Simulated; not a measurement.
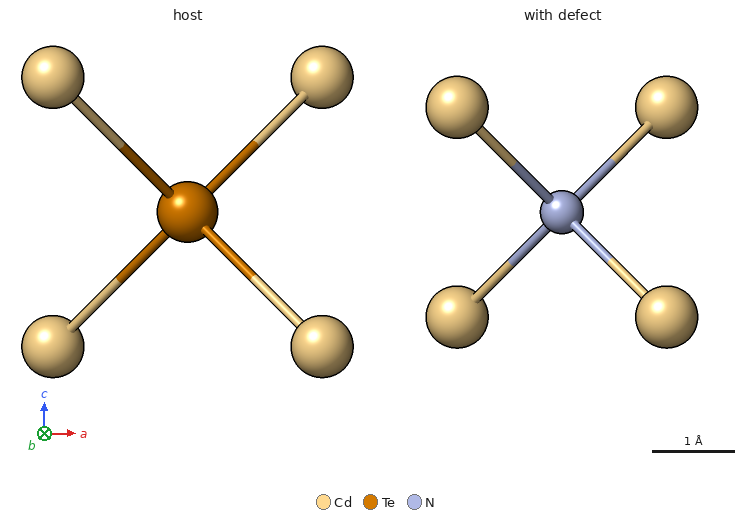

Left: perfect CdTe. Right: the same region with one point defect, after relaxing the atoms in a supercell of 54 sites. The picture is a ball-and-stick view of the atoms within 4.6 Å of one point, in a slice 4.2 Å thick across the line of sight, seen along the b axis.

Computed with DFT PBE, scalar-relativistic, plane waves, PAW. Set-up: plane-wave cutoff 420 eV; k-point mesh 2 × 2 × 2; occupations gaussian; smearing width 0.01 eV; collinear spin. The cell is small and the k-mesh coarse, so the numbers are rough. The axes drawn are those of the host's conventional cell.

Q: What kind of defect was made?

A: A tellurium atom is replaced by nitrogen.

The charge state of the cell is 0.

Q: What does the relaxation do around it?

A: In the host the Te atom has 4 Cd at 2.87 Å; the N atom ends with 4 Cd at 2.23 Å. Of the host's atoms, a cadmium atom moves furthest from its site, by 0.64 Å.

Wall-clock times with 54 atoms in the input, where recorded: PBE single point, 30 s; PBE relaxation, 57 min. They ran on 8 threads of Intel Xeon Platinum 8259CL (Skylake/Cascade Lake). The times give a sense of scale, and aren't a controlled comparison. The machines were shared with other jobs. The program was a development build.
